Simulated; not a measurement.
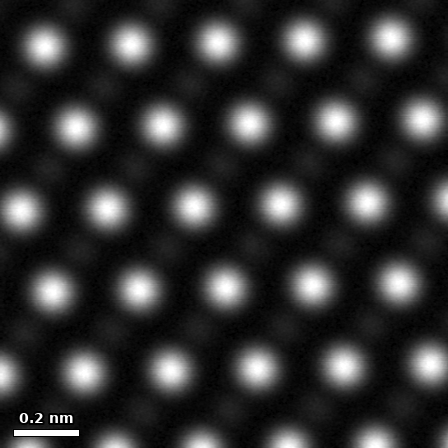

Dark-field STEM-like image of NbN (Fm-3m, No. 225) along [110]. Simulation: incoherent imaging, intensity Z^1.8 per atom, probe width 0.82 Å, thin sample. The display is stretched by a gamma of 0.65; percentages refer to the linear signal. Shot noise and a slight drift were added. Model: the geometry relaxed with DFT, PAW plane waves, pbe.

Question: Describe what the image shows.

Answer: The columns repeat on a centred rectangular net of 3.13 × 4.42 Å (plane group c2mm). The brightest columns hold 1 Nb per repeat; in falling brightness follow 1 N (about 5 %). Brightness is counted from the darkest point of the image. The closest visible columns (Nb and N) are 1.56 Å apart in projection. Along the beam the structure repeats every 3.13 Å (by the cell; the image doesn't show it).

| column | atoms along the beam per repeat | peak brightness |
| --- | --- | --- |
| Nb | 1 Nb | 100 % |
| N | 1 N | 5 % |

Cost: the run behind this (2 atoms in its input) took 7.9 s of wall time on 2 threads of Arm Neoverse V2. Command: `dft run input.yaml --threads 2 --pin off --max-ram 3584MiB --backend cpu --events-out ev --progress --plain --runs-dir out`. The host was shared, so the time is rough. The program was a development build.
